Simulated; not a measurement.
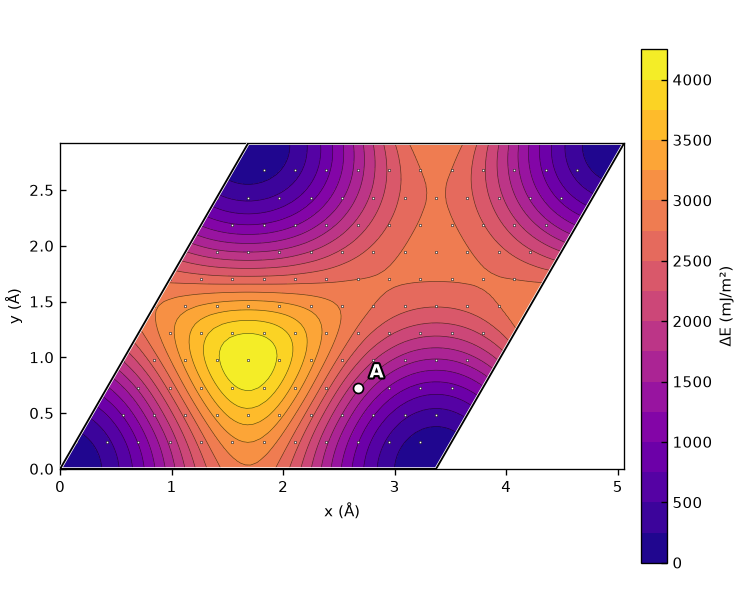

BAs (F-43m, No. 216; 6 atoms in the cell). Gamma surface: rigid slide across a plane, one fault a cell; the plane is (1 −1 1) of the conventional cell, and the faces at the cut hold As and B. Places are given modulo a cell vector. The map is drawn in real space over the plane of the slide. Nothing is relaxed (rigid halves, spacing across the cut fixed). The grid has 12 × 12 points; 31 points were computed and 113 follow by symmetry. Energies: mJ/m², counted from the lowest grid point. The band gap closes in part of the range. These are results of DFT PBEsol, scalar-relativistic, plane waves, PAW, not measurements. Settings: cutoff 520 eV, k-mesh 9×9×4 in the order of the run's cell vectors, gaussian smearing 0.05 eV, no spin polarisation.

The picture shows filled contours, dots at the grid points, the outline of one cell of the plane, the point A. Between grid points the surface is interpolated.

Q: Is A at rest? If not, where is it pushed?

A: A, at (8/12, 3/12) of the cell vectors, is not a stationary point. The computed force is 2 eV/Å in the plane, pointing down and right in the picture (components 1.5 and −1.2 eV/Å, for the cell of 9.84 Å², or 3200 mJ/m² for each Å).

The run behind this (6 atoms in its input) needed 11 min on 2 threads of Arm Neoverse V2. The command was `dft run input.yaml --threads 2 --pin off --max-ram 4096MiB --backend cpu --events-out ev --progress --plain --runs-dir out`. The host was shared, and the program was a development build.
